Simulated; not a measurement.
Consider VSi$_{7}$O$_{16}$ (cell with a defect).

Input file:

```
crystal:
  lattice:
    - [4.981749744, 4.981749744, 0.0]
    - [4.981749744, -4.981749744, 0.0]
    - [0.0, 0.0, -7.3354252818]
  atoms:
    - { symbol: V, position: [0.5, 0.0, 0.5], spin: 2.0 }
    - { symbol: Si, position: [0.5, 0.5, 0.0] }
    - { symbol: Si, position: [0.0, 0.5, 0.5] }
    - { symbol: Si, position: [0.0, 0.0, 0.0] }
    - { symbol: Si, position: [0.25, 0.25, 0.25] }
    - { symbol: Si, position: [0.25, 0.75, 0.75] }
    - { symbol: Si, position: [0.75, 0.75, 0.25] }
    - { symbol: Si, position: [0.75, 0.25, 0.75] }
    - { symbol: O, position: [0.1732143199, 0.4232143199, 0.375] }
    - { symbol: O, position: [0.1732143199, 0.9232143199, 0.875] }
    - { symbol: O, position: [0.6732143199, 0.9232143199, 0.375] }
    - { symbol: O, position: [0.6732143199, 0.4232143199, 0.875] }
    - { symbol: O, position: [0.4232143199, 0.3267856801, 0.125] }
    - { symbol: O, position: [0.4232143199, 0.8267856801, 0.625] }
    - { symbol: O, position: [0.9232143199, 0.8267856801, 0.125] }
    - { symbol: O, position: [0.9232143199, 0.3267856801, 0.625] }
    - { symbol: O, position: [0.0767856801, 0.1732143199, 0.125] }
    - { symbol: O, position: [0.0767856801, 0.6732143199, 0.625] }
    - { symbol: O, position: [0.5767856801, 0.6732143199, 0.125] }
    - { symbol: O, position: [0.5767856801, 0.1732143199, 0.625] }
    - { symbol: O, position: [0.3267856801, 0.0767856801, 0.375] }
    - { symbol: O, position: [0.3267856801, 0.5767856801, 0.875] }
    - { symbol: O, position: [0.8267856801, 0.5767856801, 0.375] }
    - { symbol: O, position: [0.8267856801, 0.0767856801, 0.875] }
  host:
    lattice:
      - [-2.490874872, 2.490874872, 3.6677126409]
      - [2.490874872, -2.490874872, 3.6677126409]
      - [2.490874872, 2.490874872, -3.6677126409]
    atoms:
      - { symbol: Si, position: [0.0, 0.0, 0.0] }
      - { symbol: Si, position: [0.75, 0.25, 0.5] }
      - { symbol: O, position: [0.375, 0.2214286398, 0.3464286398] }
      - { symbol: O, position: [0.9714286398, 0.625, 0.8464286398] }
      - { symbol: O, position: [0.7785713602, 0.125, 0.1535713602] }
      - { symbol: O, position: [0.875, 0.0285713602, 0.6535713602] }
basis:
  ecutwfc: 420
  xc_grid: 2
kpoints:
  mp_grid: { grid: [2, 2, 2], shift: [0.5, 0.5, 0.5] }
hamiltonian:
  xc: pbesol
scf:
  occupations: { method: gaussian, width: 0.02 }
  lower_state_search: "off"
output:
  forces: true
  stress: false
  eigenvalues: true
  populations: true
  charged_corrections:
    defect_position: [0.5, 0.0, 0.5]
    epsilon: [[3.8701, 0.0, 0.0], [0.0, 3.8701, 0.0], [0.0, 0.0, 4.095]]
  write_density: true
  write_potential: true
  elf: true
  volumetric_format: npy
magnetization:
  spin_polarized: true
relax:
  adjacent_minimum: "off"
  f_tol: 0.03
  max_steps: 40
```

Run with:

```sh
dft run input.yaml --threads 8 --pin off --max-ram 16384MiB --backend cpu --events-out ev --progress --plain --runs-dir out
```

The fields are those of the run's last geometry, not of the input's.

Spin-polarised.

Computed with DFT PBEsol, scalar-relativistic, plane waves, PAW.

> What will maps of the valence pseudo-density, electron localisation function and spin density show?

Si–O (1.61 Å): ρ is about 1.2 e/Å³ halfway; the ELF peaks at about 0.85 between the atoms (a short, strongly polar bond).
V–O (1.77 Å): ρ is about 1.1 e/Å³ halfway; the ELF peaks at about 0.80 in the valence shell of O, 0.6 Å from its nucleus, and is about 0.25 at the midpoint; no shared electron pair shows on this line.
The spin density sits on V: +0.7 μB in one cell of 24 atoms: a single local moment. The cell of the calculation (24 atoms) carries 1.0 μB of net spin moment.

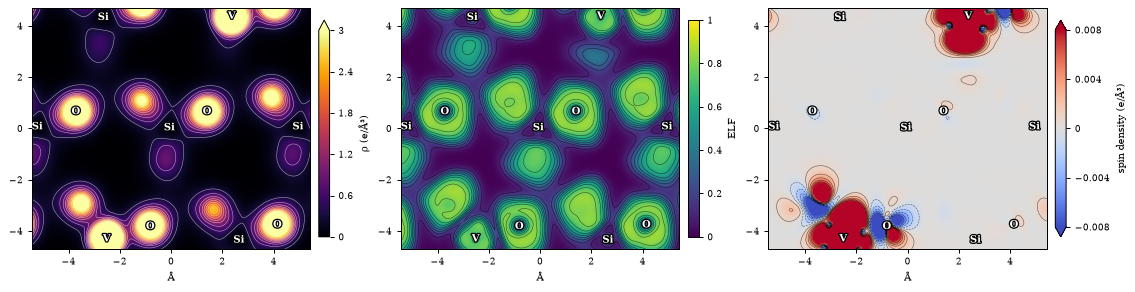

Computed valence pseudo-density, electron localisation function and spin density on the (111) plane of the calculation cell, in this order. Atoms just off the plane (Si, 0.9 Å away and O, 0.4 Å away) can leave unmarked features too.

In a PAW calculation such maps are meaningful between the atoms, not at the nuclei.

The PBEsol relaxation behind this (24 atoms in its input) needed 14 s on 8 threads of Arm Neoverse V1, with a peak memory of 0.63 GiB. The machine was shared, and the program was a development build.
